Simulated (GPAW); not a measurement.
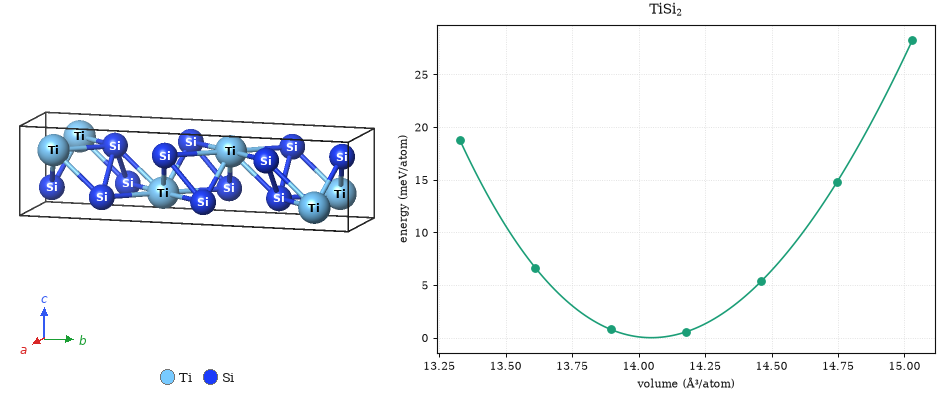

Plotted: energy against volume for TiSi₂, space group Cmcm (No. 63). The conventional cell is drawn beside the plot.

Cell as given: a = 6.986 Å, b = 6.986 Å, c = 3.565 Å, α = 90.00°, β = 90.00°, γ = 150.73°; 6 atoms.

Calculation (GPAW 26.7.0): PAW DFT in plane waves, on a grid or in atomic orbitals, no spin polarisation; energies at scaled volumes of the given cell, shape and fractions fixed, counted from the fit's minimum, third-order Birch-Murnaghan fit. Level: PBEsol.

| setting | value |
| --- | --- |
| k mesh | 8×8×8 |
| occupations | Fermi–Dirac |
| smearing width | 0.05 eV |
| potentials | PAW data sets made by gpaw setup for the functional |
| wave cutoff | 600 eV |
| program settings | basis pw |

Q: Give the fitted equation-of-state parameters.

A: A third-order Birch–Murnaghan fit gives V0 = 14.05 Å³/atom, B0 = 149 GPa and B′ = 4.3.

Note: the atomic fractions, and in a volume scan the shape, are frozen while scaling, which makes layered, chain and framework solids too stiff.

The PBEsol equation of state behind this (6 atoms in its input) took 12 min of wall time on 4 MPI ranks of Arm Neoverse V2. The host was shared, so the time is rough.
